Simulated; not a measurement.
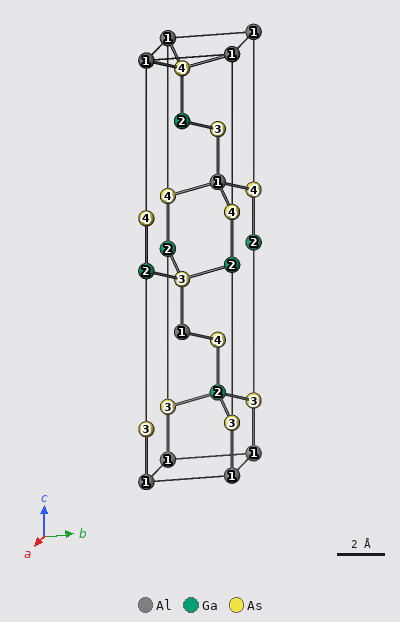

The input geometry (ball-and-stick view of the cell 3 times as large as that of the calculation, set on its symmetry axes, seen slightly off an axis; atoms are numbered from 1 in the order of the input). Near neighbours in the crystal (not all of them lie inside the picture): Al has 4 As at 2.35 Å; Ga has 4 As at 2.35 Å; As has 1 Al at 2.35 Å and 3 Ga at 2.35 Å; As has 3 Al at 2.35 Å and 1 Ga at 2.35 Å.

# Band-structure calculation, with input and output: AlGaAs$_{2}$ (part 1 of 2)

AlGaAs$_{2}$ (4 atoms in the cell), computed with DFT, HSE06, plane waves, PAW, no spin polarisation (unnamed code).

The structure derives from a Materials Project entry. The geometry comes from this level: r2SCAN (a point of a series of strains). It belongs to a series of runs on one base structure; here: hydrostatic strain -4.3%. Figures and captions count atoms from 1; the log counts them from 0 in places.

Input:
```yaml
crystal:
  lattice:
    - [1.9208875856, 1.1090249646, 6.2666680297]
    - [-1.9208875856, 1.1090249646, 6.2666680297]
    - [0.0, -2.2180499292, 6.2666680297]
  atoms:
    - { symbol: Al, position: [0.9997135332, 0.9997135332, 0.9997135332] }
    - { symbol: Ga, position: [0.5001336042, 0.5001336042, 0.5001336042] }
    - { symbol: As, position: [0.1249324082, 0.1249324082, 0.1249324082] }
    - { symbol: As, position: [0.6252214546, 0.6252214546, 0.6252214546] }
kpoints:
  mp_grid: { grid: [6, 6, 6] }
  band_path:
    path:
      - [0.0, 0.0, 0.0]
      - [-0.5, -0.5, -0.5]
      - [-0.5, -0.1875460663, -0.8124539337]
      - [-0.1875460663, 0.1875460663, -0.5]
      - [0.0, 0.0, -0.5]
      - [0.0, 0.3437730332, -0.3437730332]
      - [-0.3437730332, 0.0, -0.6562269668]
      - [-0.5, 0.0, -0.5]
      - [0.036458, -0.481771, -0.481771]
    npoints: 1
hamiltonian:
  xc: hse06
scf:
  occupations: { method: fixed }
  n_extra_bands: 5
output:
  forces: true
  stress: true
  eigenvalues: true
  write_density: true
  write_potential: true
  elf: true
  volumetric_format: npy
```

Hardware: 4 threads of Arm Neoverse V2, 24 GiB of memory available, shared host.

Launched with:
```bash
dft run input.yaml --threads 4 --pin off --max-ram 4608MiB --backend cpu --events-out ev --progress --plain --runs-dir out
```

Output:
```
Warning: output.stress: scf.convergence.dr2_threshold = 1e-7 eV (the SCF's general default) is looser than the 4e-10 eV advised for a printed stress (1e-10 eV for each atom of the cell: 4). What an SCF threshold leaves in a stress goes as its square root, and in the free energy as the threshold itself, and one threshold admits the most on a small cell: of the crystals measured, under no hybrid functional and no lock of the moments, on runs that ended without the residual-converged pass, on stresses that held no estimate of that error, the worst erred by over 100 MPa in a component at 1e-7 eV an atom and by under 5 at 1e-10. Set scf.convergence.dr2_threshold to 4e-10 eV or tighter. The threshold is an SCF's pass mark: one that does not reach it within its budget of iterations ends unconverged, or closes short of it on a stop that the run arms, and scf.convergence.dr2_threshold's page says what that costs each kind of run
Warning: output.stress: scf.exx.energy_threshold = 1e-6 eV is looser than the 4e-8 eV advised for a stress under a hybrid functional (1e-8 eV for each atom of the cell: 4). Every SCF of the exchange loop can meet its threshold on dr2 while the loop round them stops early: no threshold on dr2 bounds what that leaves in the stress. Set scf.exx.energy_threshold to 4e-8 eV or tighter. The threshold is the loop's pass mark: a loop that does not reach it within its budget of cycles ends unconverged, and scf.exx.energy_threshold's page has the law
basis.fft_grid_basis auto: the FFT boxes are laid along the combinations [[1, -1, 0], [0, 1, 0], [0, -1, 1]] of the cell's own vectors, 3.842, 6.648 and 3.842 Å long. The dense box has 27×45×27 points. Along the cell's own vectors, as sized, it would have 45×45×45, 2.78 times as many. Of the 6 symmetry operations that the crystal satisfies within crystal.symmetry.tolerance (time reversal apart; of a slab, those that keep its plane) the dense box along the cell's own vectors carries 6, and the one as laid loses 4 of those. basis.fft_grid_basis: typed keeps the cell's own vectors: state it where this run's energies or levels are differenced outside the engine with another run's, or held beside a run that keeps those vectors. Those combinations have planes normal to reciprocal vector 3, as the cell's own vectors have. Each planar average written beside output.write_density, output.write_potential has a row for each plane of the box: 27. The volumetric files lie along those combinations, not along the cell's own vectors: a cube or XSF file states them, and fields.json those of NumPy files.
scf.n_extra_bands = 5 over 23 filled bands (N_el = 46.0): the run solves 28 bands
Engine: dft, aarch64-unknown-linux-gnu
Pseudopotentials: kind: paw
Pseudopotential: Al, paw, valence charge 3, recommended cutoff 420 eV (normal), Al.paw
Pseudopotential: Ga, paw, valence charge 13, recommended cutoff 420 eV (normal), Ga.paw
Pseudopotential: As, paw, valence charge 15, recommended cutoff 420 eV (normal), As.paw
Functional definition: HSE06
  parameter a = 0.25
  parameter omega = 0.11/bohr
  exchange = pbe_x - a*pbe_x_sr(omega) + a*exact_x_sr(omega)
  correlation = pbe_c
davidson cushion auto → on  (no smearing: the cushion is to keep the highest requested band from converging to the state above it; pin scf.eigensolver.cushion to override)
Crystal: 4 atoms, lattice volume = 80.100 Å³
Basis set: ecut = 420 eV, 1527 PW (Γ), FFT grids on a1−a2, a2, −a2+a3, exchange–correlation on 54×90×54 points (8 copies of the dense FFT grid, shifted against one another)
Bands: 28, of which v1, the nominal top of the filled ones, is band 23 counted from 1 (22 counted from 0)
Symmetry: 6 space group operations
Space group: R3m (ITA 160), of the structure as read, at distance tolerance 4.3e-5 Å
k-points: 32 of 216 (time reversal used)
Non-local potential: Al, projectors of the file, l = 0: 2, l = 1: 2, l = 2: 1
Non-local potential: Ga, projectors of the file, l = 0: 2, l = 1: 2, l = 2: 3, l = 3: 1
Non-local potential: As, projectors of the file, l = 0: 2, l = 1: 2, l = 2: 3, l = 3: 1
PAW form: soft (Blöchl's): semilocal exchange-correlation on the pseudo side does not see the compensation charge
PAW frozen core: Al, regenerated for the run's functional, and the local potential with it (the file was generated under x = pbe(κ = 0.804, μ = 0.2195149727645171), c = pbe(β = 0.06672455060314922))
PAW frozen core: Ga, regenerated for the run's functional, and the local potential with it (the file was generated under x = pbe(κ = 0.804, μ = 0.2195149727645171), c = pbe(β = 0.06672455060314922))
PAW frozen core: As, regenerated for the run's functional, and the local potential with it (the file was generated under x = pbe(κ = 0.804, μ = 0.2195149727645171), c = pbe(β = 0.06672455060314922))
PAW one-centre angular grid: Al, 110 points (default); XC on 64 Gauss nodes
PAW one-centre angular grid: Ga, 590 points (default); XC on 64 Gauss nodes
PAW one-centre angular grid: As, 590 points (default); XC on 64 Gauss nodes
Initial density: superposition of atomic densities (neutral atoms: chi_scale 0, normalization atom), corrected by the library's trained network
Initial wavefunctions: pseudopotential atomic-orbital guess
Functional: x = pbe(κ = 0.804, μ = 0.2195149727645171), c = pbe(β = 0.06672455060314922), warm-up for x = pbe(κ = 0.804, μ = 0.2195149727645171) + 0.25 (exact − pbe) at short range (hse, ω = 0.20786987370883472 Å⁻¹), c = pbe(β = 0.06672455060314922); HSE06 as pw.x's `hse` composes it (authors' and Libxc's form: `xc: wpbeh`)
SCF iter   1: F=—  HF=-14033.855177 eV  |F-HF|=—  |Δ(HF+E_count)|=         —  Δρ=1.26e-3  dr2=3.37e-3  ethr=1.77e-3  ⟨swp⟩=7.4  Hψ=3961  notcnv=0
preconditioner: auto → none  [insulator: Δε(μ)=1.182 eV  Ē_g=13.113 eV  n_scr=22 (ndim 8)  ℏωp=21.2 eV  f_vac=0.018]
iter 2 solved again at ethr=6.42e-7 eV; its pass at ethr=7.32e-6 eV (dr2=2.95e-4 eV) is discarded
SCF iter   2: F=—  HF=-14033.854537 eV  |F-HF|=—  |Δ(HF+E_count)|=   6.40e-4  Δρ=5.50e-4  dr2=2.98e-4  ethr=6.42e-7  ⟨swp⟩=2.8  Hψ=5131  notcnv=0
SCF iter   3: F=-14033.854503 eV  HF=-14033.854487 eV  |F-HF|=1.60e-5  |Δ(HF+E_count)|=   4.98e-5  Δρ=2.27e-4  dr2=3.98e-5  ethr=6.42e-7  ⟨swp⟩=3.6  Hψ=2515  notcnv=0
SCF 1 stopped early in 3 iterations: F = -14033.854503 eV  dr2 = 3.98e-5
  greatest PAW one-centre occupation: 0.999 electrons in one spin orbital (limit 2), on the As atom at site 2 (counted from 0), in its partial waves of l = 2
Initial density: handed on by an earlier stage of this run
Initial wavefunctions: those handed on with the density
Functional: x = pbe(κ = 0.804, μ = 0.2195149727645171) + 0.25 (exact − pbe) at short range (hse, ω = 0.20786987370883472 Å⁻¹), c = pbe(β = 0.06672455060314922); HSE06 as pw.x's `hse` composes it (authors' and Libxc's form: `xc: wpbeh`)
Exchange kernel: α = 0.2500, screened, ω = 0.2079 Å⁻¹, Wigner–Seitz truncation, v(0) = 1046.6614 eV·Å³, q-mesh 6×6×6, nearest image of the exchange supercell L = 23.05 Å, pair-density grid 24×45×24, without the augmentation charges, whose exchange is taken in its separable form by FFT convolution over the k-point mesh (the finest that the files' search goes to), smooth part of the exact exchange by density-matrix convolution
Frozen-core exchange: fock
SCF iter   1: F=—  HF=-14037.493201 eV  |F-HF|=—  |Δ(HF+E_count)|=         —  Δρ=1.00e-2  dr2=3.36e-2  ethr=8.66e-7  ⟨swp⟩=7.6  Hψ=4995  notcnv=0
preconditioner: auto → none  [insulator: Δε(μ)=1.796 eV  Ē_g=15.353 eV  n_scr=22 (ndim 8)  ℏωp=21.2 eV  f_vac=0.016]
SCF iter   2: F=—  HF=-14037.465200 eV  |F-HF|=—  |Δ(HF+E_count)|=   2.80e-2  Δρ=2.38e-3  dr2=3.52e-3  ethr=8.66e-7  ⟨swp⟩=4.7  Hψ=3819  notcnv=0  defer=1
SCF iter   3: F=—  HF=-14037.477099 eV  |F-HF|=—  |Δ(HF+E_count)|=   1.19e-2  Δρ=2.47e-3  dr2=1.68e-3  ethr=8.66e-7  ⟨swp⟩=4.1  Hψ=3729  notcnv=0
SCF iter   4: F=—  HF=-14037.476868 eV  |F-HF|=—  |Δ(HF+E_count)|=   2.31e-4  Δρ=9.09e-4  dr2=2.74e-4  ethr=8.66e-7  ⟨swp⟩=4.0  Hψ=2870  notcnv=0
SCF iter   5: F=—  HF=-14037.476934 eV  |F-HF|=—  |Δ(HF+E_count)|=   6.56e-5  Δρ=1.97e-4  dr2=2.57e-4  ethr=4.58e-7  ⟨swp⟩=3.3  Hψ=2251  notcnv=0
SCF iter   6: F=—  HF=-14037.476881 eV  |F-HF|=—  |Δ(HF+E_count)|=   5.36e-5  Δρ=1.62e-5  dr2=2.31e-5  ethr=4.22e-7  ⟨swp⟩=3.5  Hψ=2233  notcnv=0
SCF iter   7: F=—  HF=-14037.477186 eV  |F-HF|=—  |Δ(HF+E_count)|=   3.05e-4  Δρ=1.80e-4  dr2=1.93e-5  ethr=6.77e-10  ⟨swp⟩=6.1  Hψ=4282  notcnv=0  defer=5
SCF iter   8: F=-14037.477174 eV  HF=-14037.477175 eV  |F-HF|=3.90e-7  |Δ(HF+E_count)|=   1.12e-5  Δρ=1.97e-5  dr2=4.74e-7  ethr=6.77e-10  ⟨swp⟩=4.6  Hψ=3814  notcnv=0
SCF 2 stopped early in 8 iterations: F = -14037.477174 eV  dr2 = 4.74e-7
  Residual-converged pass: ⟨swp⟩=2.8  Hψ=1877  notcnv=0  max |occ|·‖R‖ = 6.5e-6 eV (tolerance 6.7e-6 eV)  dr2=4.74e-7  dr2_onsite=8.71e-8  max |Δocc| = 0.0e0
hybrid outer 1: dexx = +1.442e-2 eV, tail = 8.65e-5 eV
Exchange kernel: α = 0.2500, screened, ω = 0.2079 Å⁻¹, Wigner–Seitz truncation, v(0) = 1046.6614 eV·Å³, q-mesh 6×6×6, nearest image of the exchange supercell L = 23.05 Å, pair-density grid 24×45×24, without the augmentation charges, whose exchange is taken in its separable form by FFT convolution over the k-point mesh (the finest that the files' search goes to), smooth part of the exact exchange by density-matrix convolution
Frozen-core exchange: fock
SCF iter   1: F=—  HF=-14037.477387 eV  |F-HF|=—  |Δ(HF+E_count)|=         —  Δρ=5.58e-5  dr2=2.37e-6  ethr=9.40e-7  ⟨swp⟩=3.1  Hψ=2073  notcnv=0
preconditioner: auto → none  [insulator: Δε(μ)=1.804 eV  Ē_g=15.218 eV  n_scr=22 (ndim 8)  ℏωp=21.2 eV  f_vac=0.016]
SCF iter   2: F=—  HF=-14037.477389 eV  |F-HF|=—  |Δ(HF+E_count)|=   1.36e-6  Δρ=2.94e-5  dr2=5.56e-7  ethr=4.70e-9  ⟨swp⟩=4.1  Hψ=3623  notcnv=0
SCF iter   3: F=—  HF=-14037.477389 eV  |F-HF|=—  |Δ(HF+E_count)|=   2.00e-7  Δρ=4.40e-6  dr2=1.66e-7  ethr=7.66e-10  ⟨swp⟩=4.0  Hψ=2912  notcnv=0
SCF iter   4: F=—  HF=-14037.477390 eV  |F-HF|=—  |Δ(HF+E_count)|=   1.16e-6  Δρ=9.98e-6  dr2=8.82e-8  ethr=2.42e-11  ⟨swp⟩=6.0  Hψ=3916  notcnv=0  defer=20
SCF iter   5: F=—  HF=-14037.477390 eV  |F-HF|=—  |Δ(HF+E_count)|=   2.60e-8  Δρ=1.46e-6  dr2=6.26e-9  ethr=2.42e-11  ⟨swp⟩=4.0  Hψ=2638  notcnv=0
SCF iter   6: F=—  HF=-14037.477390 eV  |F-HF|=—  |Δ(HF+E_count)|=   2.06e-8  Δρ=1.56e-6  dr2=3.12e-9  ethr=4.89e-12  ⟨swp⟩=5.1  Hψ=3402  notcnv=0  defer=4
SCF iter   7: F=-14037.477390 eV  HF=-14037.477390 eV  |F-HF|=5.09e-10  |Δ(HF+E_count)|=   1.61e-9  Δρ=4.75e-7  dr2=2.67e-10  ethr=4.61e-12  ⟨swp⟩=3.0  Hψ=2613  notcnv=0
SCF 3 converged in 7 iterations: F = -14037.477390 eV  dr2 = 2.67e-10
  Residual-converged pass: ⟨swp⟩=3.0  Hψ=2041  notcnv=0  max |occ|·‖R‖ = 5.8e-7 eV (tolerance 6.3e-7 eV)  dr2=2.65e-10  dr2_onsite=9.47e-10  max |Δocc| = 0.0e0
```

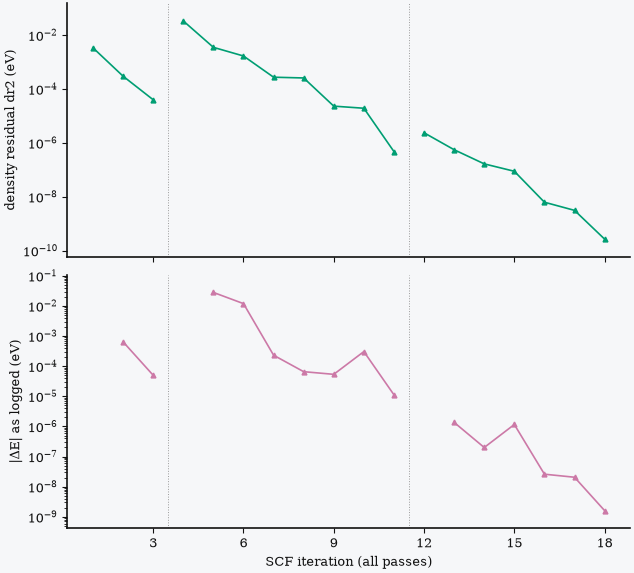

Convergence of the self-consistent field: density residual dr2 and size of the energy change against the SCF iteration. The run starts with a semilocal functional; after that each stretch between dotted lines is one SCF of the hybrid functional between two exact rebuilds of the exchange operator by the outer loop. Early passes are stopped at a loose threshold. The passes take 3, 8 and 7 iterations.

```
hybrid outer 2: dexx = +1.360e-6 eV, tail = 4.59e-8 eV, Δε = 2.74e-3 eV (about 9.81e-5 eV left of the loop's levels), ΔF = 3.46e-3 eV/Å (tail 8.57e-4)
NSCF: frozen V_eff on 9 k-points
hybrid SCF converged: 2 outer / 15 inner (+3 warm-up), last move |dexx| = 1.36e-6 eV, tail = 4.59e-8 eV
Stability not checked: this state was not tested for a lower state beside it, because the functional holds exact exchange (a hybrid, or Hartree-Fock), whose exchange loop this test does not read (fock_operator; see scf.lower_state_search)
Free energy (F): -14037.477390 eV
Frozen-core exchange: fock
Harris-Foulkes:  -14037.477390 eV  (|F-HF|=5.09e-10)
Internal energy: -14037.477390 eV  (E = F + TS)
E sigma→0 (E₀):  -14037.477390 eV
Fermi energy:    8.446374 eV
```

Cost: the HSE06 single point behind this (4 atoms in its input) needed 2.9 min of wall time on 4 threads of Arm Neoverse V2. The machine was shared, so the time is rough. The unnamed code was a development build.
